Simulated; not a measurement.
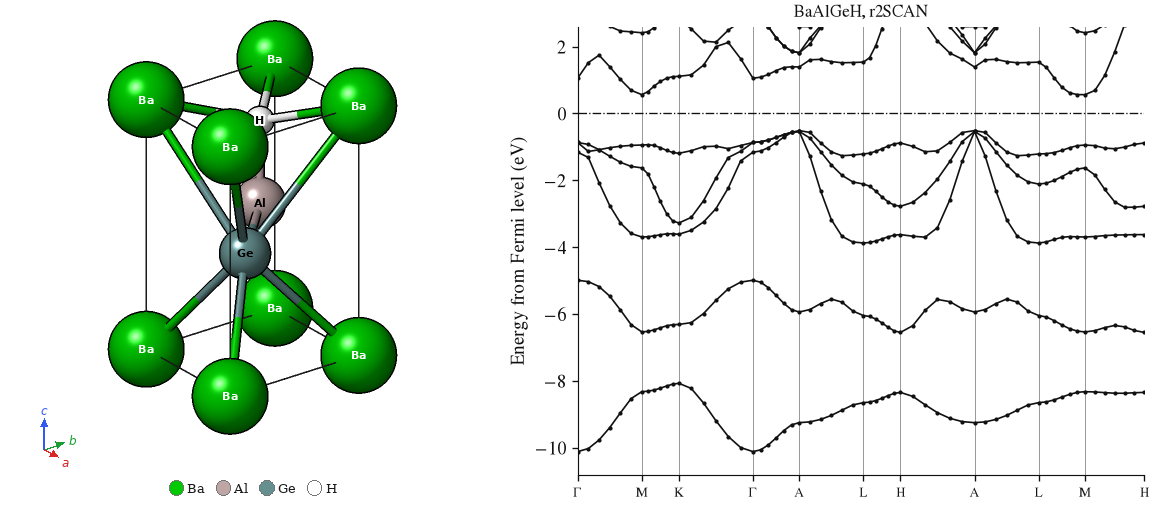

Band structure, beside the structure. Energies are counted from the Fermi level. The path runs straight from each named point to the next. The path has few k points, so lines between them are rough.

Structure: BaAlGeH, space group P3m1, 4 atoms in the cell, a database entry, rescaled.

Computed with an electronic-structure code: DFT with r2SCAN, PAW plane waves, no spin polarisation, 7×7×5 k mesh, 500 eV cutoff, Fermi-Dirac smearing of 0.024 eV.

**Read off the fundamental gap and say whether it is direct.**

A semiconductor. The gap along this path is 1.08 eV and indirect, from the valence-band top at A to the conduction-band bottom at M; the smallest direct gap is 1.51 eV, at M.

**How many bands meet at the valence-band top?**

The top valence level at A is a single band, not degenerate (spin aside). The next level lies only 0.03 eV lower.

**What are the direct gaps at A, L and M?**

The direct gaps are 1.90 eV at A, 2.75 eV at L and 1.51 eV at M.

Time and hardware: the run behind this (4 atoms in its input) took 1.7 min of wall time on one thread (processor not recorded). The program was a development build.
